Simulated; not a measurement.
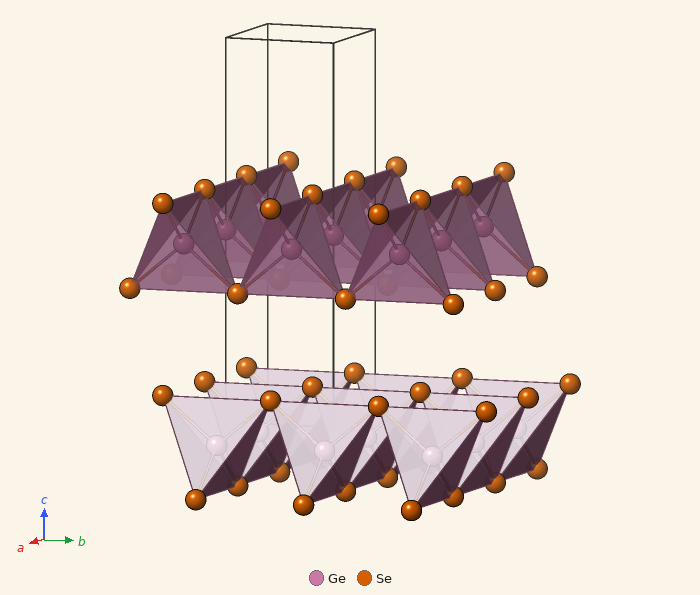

Polyhedra are drawn about Ge (bonds: Ge–Se below 2.7 Å); other atoms are plain spheres.

System GeSe2 (space group P4_2/nmc, No. 137); source of the atomic positions: coordinates from a relaxation with DFT PBE, scalar-relativistic, plane waves, PAW; the starting structure was generated, so it need not be a known form of this composition.

Sharing among the drawn polyhedra:

| site | polyhedron | corner-sharing neighbours | edge-sharing | face-sharing | bond (Å) |
| --- | --- | --- | --- | --- | --- |
| Ge | GeSe4 tetrahedron | 4 | 0 | 0 | 2.41 |

They form layers of corner-sharing tetrahedra parallel to (001).

Time and hardware: the PBE cell relaxation behind this took 12 min of wall time on one thread of Arm Neoverse N1. Shared host; development build.
